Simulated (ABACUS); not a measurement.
## V: geometry relaxation (part 3 of 3)

The same run, continued: V (1 atom in the cell); Kohn-Sham DFT of a periodic cell, HCTH407, PseudoDojo NC SR 0.4.1 PBE standard, spin-polarised (ABACUS 3.10.1); cutoff 1142.88 eV, 10×10×10 k-mesh, fermi-dirac of 0.05 eV, collinear spins. The structure derives from an entry of the Crystallography Open Database.

Geometry of the input (Å; fractional positions):
```
-1.5144  1.5144  1.5144
1.5144  -1.5144  1.5144
1.5144  1.5144  -1.5144
V  0.0000  0.0000  0.0000
```

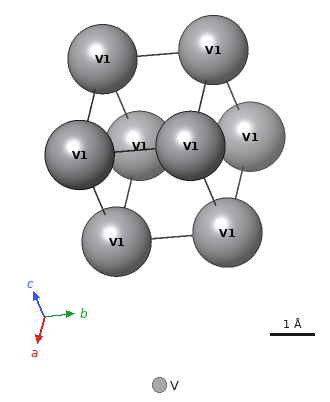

**Figure 1.** The geometry at step 2 of the log (spheres-only view of the cell of the calculation, seen at an oblique angle; atoms are numbered from 1 in the order of the input).

**What the program printed, continued**
```
 Lattice vectors: (Cartesian coordinate: in unit of a_0)
            -1.489768           +1.489768           +1.489768
            +1.489768           -1.489768           +1.489768
            +1.489768           +1.489768           -1.489768
 Reciprocal vectors: (Cartesian coordinate: in unit of 2 pi/a_0)
            +0.000000           +0.335623           +0.335623
            +0.335623           +0.000000           +0.335623
            +0.335623           +0.335623           +0.000000

 -------------------------------------------
 STEP OF RELAXATION : 4
 -------------------------------------------

[... set-up of the moved cell ...]

 PW ALGORITHM --------------- ION=   4  ELEC=   1--------------------------------
 Notice: Threshold on eigenvalues was too large.
 hsover_error=0.130000 > DRHO=0.000125
 Origin diag ethr = 0.010000
 New diag ethr = 0.000001
          total magnetism (Bohr mag/cell) = 0.002354
       absolute magnetism (Bohr mag/cell) = 0.012013
                        nelec for spin up = 6.501177
                      nelec for spin down = 6.498823

 Density error is 0.000124565281
                          Error Threshold = 0.000000963629
----------------------------------------------------------
     Energy           Rydberg                 eV
----------------------------------------------------------
 E_KohnSham     -148.3340027728      -2018.1876448573
 E_Harris       -148.3214654427      -2018.0170657312
 E_Fermi        1.2089039409         16.4479819311
----------------------------------------------------------

[... 5 further cycles ...]
 PW ALGORITHM --------------- ION=   4  ELEC=   7--------------------------------
          total magnetism (Bohr mag/cell) = -0.000129600400
       absolute magnetism (Bohr mag/cell) = 0.000364977681
                        nelec for spin up = 6.499935199800
                      nelec for spin down = 6.500064800200

 Density error is 0.000000004716
                          Error Threshold = 0.000000000098
----------------------------------------------------------
     Energy           Rydberg                 eV
----------------------------------------------------------
 E_KohnSham     -148.3340639386      -2018.1884770609
 E_KS(sigma->0) -148.3336417099      -2018.1827323456
 E_Harris       -148.3339409910      -2018.1868042733
 E_band         -10.8638866939       -147.8107614630
 E_one_elec     -44.1256247407       -600.3599242833
 E_Hartree      28.7314594180        390.9115599411
 E_xc           -23.7072339908       -322.5534660943
 E_Ewald        -109.2318201678      -1486.1751571939
 E_entropy(-TS) -0.0008444573        -0.0114894306
 E_descf        0.0000000000         0.0000000000
 E_exx          0.0000000000         0.0000000000
 E_Fermi        1.2093363423         16.4538650533
----------------------------------------------------------

 charge density convergence is achieved
 final etot is -2018.18847706089 eV
 EFERMI = 16.45386505332 eV

 STATE ENERGY(eV) AND OCCUPATIONS    NSPIN == 2
SPIN UP :
 1/12 kpoint (Cartesian) = 0.00000 0.00000 0.00000 (1205 pws)
       1     -47.566603       0.001000
       2     -20.800735       0.001000
       3     -20.800735       0.001000
       4     -20.800735       0.001000
       5       9.848165       0.001000
       6      16.896367       0.000000
       7      16.896367       0.000000
       8      16.896367       0.000000
       9      18.819216       0.000000
      10      18.819216       0.000000
      11      37.071893       0.000000
      12      37.071893       0.000000

 2/12 kpoint (Cartesian) = 0.03356 -0.03356 0.00000 (1220 pws)
       1     -47.547410       0.012000
       2     -20.891531       0.012000
       3     -20.828264       0.012000
       4     -20.801482       0.012000
       5      10.248706       0.012000
       6      16.727751       0.000050
       7      16.846439       0.000005
       8      17.178049       0.000000
       9      18.644303       0.000000
      10      18.833231       0.000000
      11      36.216950       0.000000
      12      36.908951       0.000000

 3/12 kpoint (Cartesian) = 0.06712 -0.06712 0.00000 (1232 pws)
       1     -47.496885       0.012000
       2     -21.125338       0.012000
       3     -20.899799       0.012000
       4     -20.803475       0.012000
       5      11.331002       0.012000
       6      16.309725       0.011364
       7      16.580737       0.000879
       8      17.962556       0.000000
       9      18.474644       0.000000
      10      18.890855       0.000000
      11      34.005409       0.000000
      12      35.865880       0.000000

 4/12 kpoint (Cartesian) = 0.10069 -0.10069 0.00000 (1222 pws)
       1     -47.433878       0.012000
       2     -21.407068       0.012000
       3     -20.987170       0.012000
       4     -20.806014       0.012000
       5      12.613582       0.012000
       6      15.833010       0.012000
       7      16.406908       0.008627
       8      18.615936       0.000000
       9      19.007000       0.000000
      10      19.052924       0.000000
      11      31.000038       0.000000
      12      34.187898       0.000000

 5/12 kpoint (Cartesian) = 0.13425 -0.13425 0.00000 (1218 pws)
       1     -47.382448       0.012000
       2     -21.629588       0.012000
       3     -21.057029       0.012000
       4     -20.808130       0.012000
       5      13.207312       0.012000
       6      15.474387       0.012000
       7      17.210759       0.000000
       8      18.825090       0.000000
       9      19.142133       0.000000
      10      20.075204       0.000000
      11      28.117891       0.000000
      12      32.846734       0.000000

 6/12 kpoint (Cartesian) = 0.16781 0.16781 0.33562 (1232 pws)
       1     -47.362695       0.006000
       2     -21.713390       0.006000
       3     -21.083523       0.006000
       4     -20.808953       0.006000
       5      13.252268       0.006000
       6      15.342989       0.006000
       7      18.027239       0.000000
       8      18.862450       0.000000
       9      19.204853       0.000000
      10      20.512528       0.000000
      11      26.768061       0.000000
      12      32.348104       0.000000

[... levels at 18 further k points ...]

------------------------------------------------------------------------------------------
 TOTAL-FORCE (eV/Angstrom)
------------------------------------------------------------------------------------------
                        V1         0.0000000000         0.0000000000         0.0000000000
------------------------------------------------------------------------------------------

----------------------------------------------------------------
 TOTAL-STRESS (KBAR)
----------------------------------------------------------------
         0.0967469997        -0.0000000000        -0.0000000000
        -0.0000000000         0.0967469997         0.0000000000
         0.0000000000         0.0000000000         0.0967469997
----------------------------------------------------------------
 TOTAL-PRESSURE: 0.096747 KBAR

 Largest gradient in force is 0.000000 eV/A.
 Threshold is 0.010000 eV/A.

 Largest gradient in stress is 0.096747 kbar.
 Threshold is 0.500000 kbar.

 Relaxation is converged!

 --------------------------------------------
 !FINAL_ETOT_IS -2018.1884770608892268 eV
 --------------------------------------------
```

**Trajectory as extended XYZ (Å, eV, eV/Å), 4 frames, from step=0 to step=3**
```
1
Lattice="-1.5144 1.5144 1.5144 1.5144 -1.5144 1.5144 1.5144 1.5144 -1.5144" Properties=species:S:1:pos:R:3:forces:R:3 step=0 energy=-2018.17016 pressure_GPa=-8.48
V     0.0000    0.0000    0.0000    0.0000   0.0000   0.0000
1
Lattice="-1.4587 1.4587 1.4587 1.4587 -1.4587 1.4587 1.4587 1.4587 -1.4587" Properties=species:S:1:pos:R:3:forces:R:3 step=1 energy=-2018.15598 pressure_GPa=13.48
V     0.0000    0.0000    0.0000    0.0000   0.0000   0.0000
1
Lattice="-1.4901 1.4901 1.4901 1.4901 -1.4901 1.4901 1.4901 1.4901 -1.4901" Properties=species:S:1:pos:R:3:forces:R:3 step=2 energy=-2018.18848 pressure_GPa=-0.15
V     0.0000    0.0000    0.0000    0.0000   0.0000   0.0000
1
Lattice="-1.4898 1.4898 1.4898 1.4898 -1.4898 1.4898 1.4898 1.4898 -1.4898" Properties=species:S:1:pos:R:3:forces:R:3 step=3 energy=-2018.18848 pressure_GPa=0.01
V     0.0000    0.0000    0.0000    0.0000   0.0000   0.0000
```

**Key numbers**

- outcome: converged
- space group (tolerance 0.01 Å): Im-3m (229)
- electrons treated: 13
- free energy: −2018.1885 eV
- Fermi energy: 16.454 eV
- gap on the k-point mesh: none (metallic)
- net moment of the cell: 0.00 μB
- integrated absolute moment: 0.00 μB
- pressure: 0.01 GPa
- final volume: 13.23 Å³
- largest force (length of the vector) at the end: under 0.001 eV/Å
- final cell: a = 2.580 Å, b = 2.580 Å, c = 2.580 Å, α = 109.47°, β = 109.47°, γ = 109.47°

Hardware used: 4 MPI ranks of Intel Xeon Platinum 8259CL (Skylake/Cascade Lake). The host was shared with other jobs.
